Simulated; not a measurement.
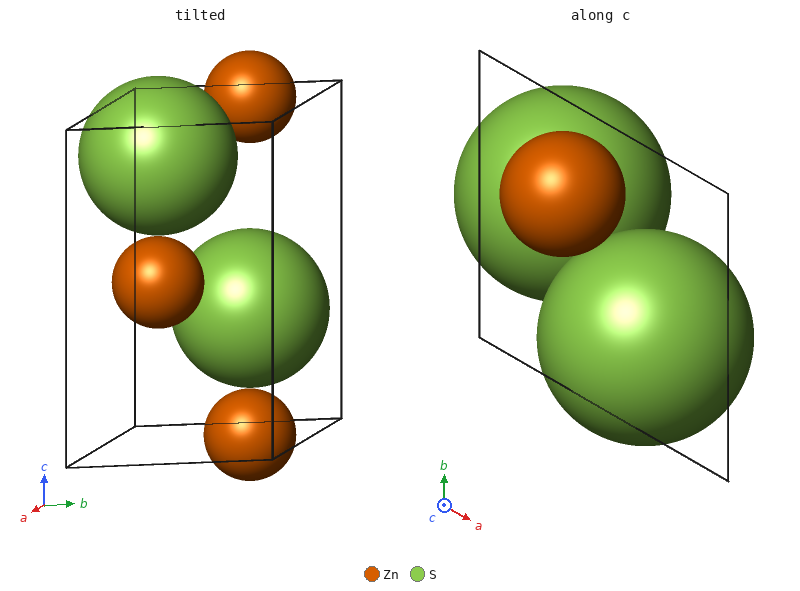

View slightly off an axis and along the c axis, drawn as a space-filling model. Thin lines show the conventional unit cell, with boundary atoms drawn in all their periodic places.

Describe the arrangement of the atoms.

The material is ZnS. The symmetry is that of P6_3mc (No. 186), on a primitive hexagonal lattice. Prototype: wurtzite. Content of the cell: 2 Zn, 2 S (Z = 2). Zn is coordinated by four S in a tetrahedral arrangement. Each S atom is coordinated by four Zn in a tetrahedral arrangement.

The initial geometry was a structure listed in the Materials Project. Later steps of the study changed the cell or its atoms. The atoms were relaxed in a fixed cell with the program, DFT PBE, scalar-relativistic, plane waves, PAW.

At this level of theory the cell isn't at rest (stretched, at -5 GPa), so its distances can differ from those at equilibrium, the more so the softer the solid.

Run time: the PBE relaxation behind this (4 atoms in its input) took 8.5 s of wall time on one thread of Intel Xeon 6975P-C (Granite Rapids), with a peak memory of 0.4 GiB. The host was shared with other jobs. The program was a development build.
